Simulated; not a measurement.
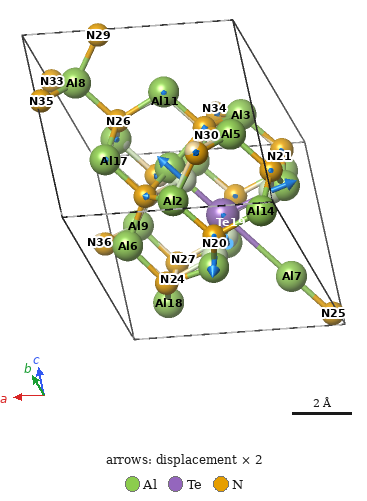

This is a relaxation of a defect cell of composition Al18TeN17. The starting structure is drawn faded, the final one solid; blue arrows show the displacements, magnified 2 times.

The picture is a ball-and-stick view of the cell of the calculation (origin shifted), seen from a free direction.

All numbers below come from DFT PBEsol, scalar-relativistic, plane waves, PAW. Settings: plane-wave cutoff 420 eV; k-point mesh 2 × 2 × 2; occupations gaussian; smearing width 0.02 eV; mesh shifted by (0.5, 0.5, 0.5); collinear spin; atoms relaxed in a fixed cell; force threshold 0.03 eV/Å; at most 40 steps.

> Which element moves most?

Aluminium: up to 0.62 Å, against 0.12 Å for nitrogen.

> What did the optimiser do to the structure, and how much energy did it gain?

An Al atom moves most: 0.62 Å along [1 1 1]. By element the largest moves are Al 0.62 Å, N 0.12 Å, Te 0.08 Å. The lattice vectors keep their values. Some distances before and after: Al–Te 1.904 → 2.440 Å, Al–Te 1.892 → 2.399 Å, Al–Te 3.080 → 3.175 Å, Al–N 1.892 → 1.823 Å. Bond angles that change, for instance: Al–N–Al 108.1° → 91.6°, Te–Al–N 108.1° → 92.2°, Te–Al–N 110.8° → 95.1°. After 6 accepted moves (7 points after the start) the energy has fallen by 16.274 eV per cell of the calculation. Largest force component: 20 eV/Å at the start, 0.011 eV/Å at the end. The line search rejected the trial step at point 4 of the run, counted from 0.

Limits of the set-up: the periodic images lie only 7.3 Å apart, so the values are limited by the cell's size.

Timing: the PBEsol relaxation behind this (36 atoms in its input) took 48 s (wall time) on 8 threads of Arm Neoverse V1, with a peak memory of 1.1 GiB. The command was `dft run input.yaml --threads 8 --pin off --max-ram 16384MiB --backend cpu --events-out ev --progress --plain --runs-dir out`. The host was shared, and the program was a development build.
